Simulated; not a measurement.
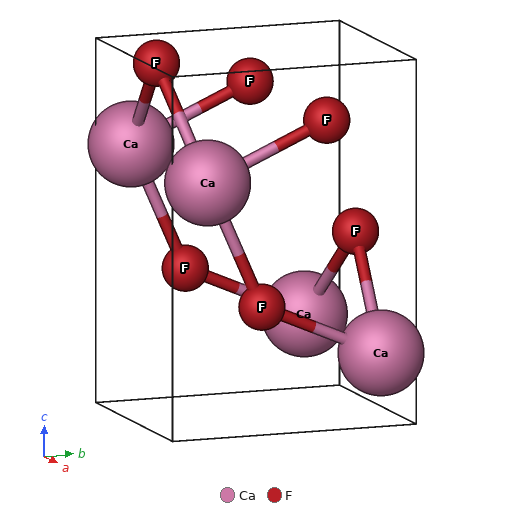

System: CaF₂, space group Pmc2_1 (No. 26). The picture shows the cell.

Starting cell:
```yaml
crystal:
  lattice:
    - [3.39099, 0.00000, 0.00000]
    - [0.00000, 4.04540, 0.00000]
    - [0.00000, 0.00000, 5.77515]
  atoms:
    - { symbol: Ca, position: [0.00000, 0.14416, 0.70220] }
    - { symbol: Ca, position: [0.00000, 0.85584, 0.20220] }
    - { symbol: F, position: [0.50000, 0.09140, 0.97979] }
    - { symbol: F, position: [0.00000, 0.63299, 0.85101] }
    - { symbol: F, position: [0.00000, 0.36701, 0.35101] }
    - { symbol: F, position: [0.50000, 0.90860, 0.47979] }
```

How it was computed, with an electronic-structure code: one atom of a crystal moved along a line, all else fixed, by plane-wave density functional theory with PAW datasets, free energies less that of the undisturbed cell; scalar-relativistic. Level: LDA, no spin polarisation.

- wave cutoff: 420 eV
- k mesh: 8×6×4
- occupations: Gaussian
- smearing width: 0.05 eV
- k shift: (0, 0, 0) (mesh steps)
- start: relaxed
- moved atom: 3
- direction: (−0.7274, −0.4088, 0.5511) (Cartesian unit vector)

Describe the result: the energy change and force along the direction (sum over moved atoms) against displacement. The displacement takes the values −0.30, −0.20, −0.10, 0.00, 0.05, 0.10, 0.15, 0.20, 0.25, 0.30 Å.

The energy rises on both sides of the starting structure, which is therefore the lowest of these points. The energy change is 0.2478 eV/cell at displacement −0.30 Å and 0.2829 eV/cell at 0.30 Å; the lowest computed point is at displacement 0.00 Å (0.0000 eV/cell), in a single well. The force along the direction (sum over moved atoms) falls from 1.86 eV/Å at displacement −0.30 Å to −2.24 eV/Å at 0.30 Å, and changes sign near 0.00 Å. The harmonic force constant k (E = k x²/2 near the start) is 4.99 eV/Å².

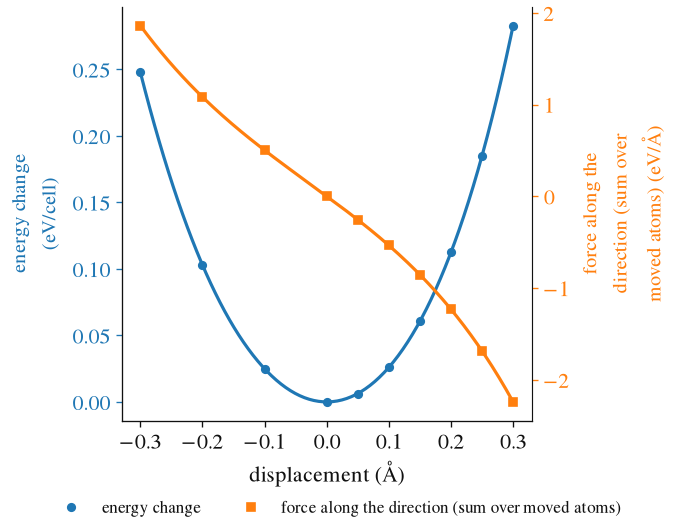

Timing: 10 of the runs behind this (LDA single point; inputs of 6 atoms) needed 34 to 45 s of wall time each (median 35 s), on one thread of Intel Xeon at 2.5 GHz (Skylake/Cascade Lake). Launch command: `dft run input.yaml --threads 1 --pin off --max-ram 2560MiB --backend cpu --events-out ev --progress --plain --runs-dir out`. The hosts were shared with other jobs. The program was a development build.
